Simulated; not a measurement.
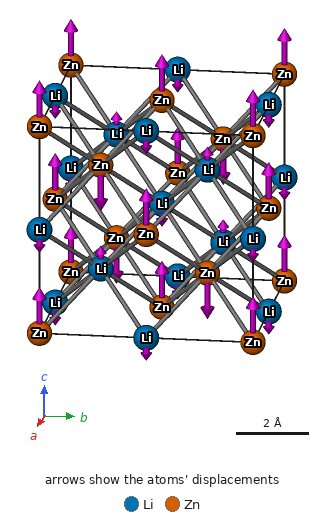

The lowest optical mode of solid LiZn, space group Fd-3m (No. 227), at the zone centre. The purple arrows give the relative displacements of the atoms. A ball-and-stick model of the conventional cell (4 times the calculation's cell), seen from a free direction. Lengths and directions refer to the drawn axes.

The calculation used DFT PBEsol, scalar-relativistic, plane waves, PAW. Set-up: plane-wave cutoff 420 eV; k-point mesh 12 × 12 × 12; occupations fermi dirac; smearing width 0.15 eV; no spin polarisation.

The frequencies depend somewhat on the k-mesh and the smearing.

Question: Is this crystal at a minimum with respect to the drawn distortion?

Answer: Yes: this softest mode has a real frequency, and so have all others here. That speaks for this wave vector alone: the rest of the zone isn't judged here. This is the T₂g mode (triply degenerate; one member of the set is drawn) at 147 cm⁻¹, the lowest optical level, Raman-active by symmetry. All motion is along c; atoms of one kind move against one another, with no net shift of any sublattice; the kinetic energy is shared as Zn 99 %, Li 1 %.

A run of the PBEsol phonon calculation behind this took 63 s of wall time on one thread of Arm Neoverse V1, with a peak memory of 0.87 GiB. The command was `dft run input.yaml --threads 1 --pin off --max-ram 3072MiB --backend cpu --events-out ev --progress --plain --runs-dir out`. The host was shared with other jobs. The program was a development build.
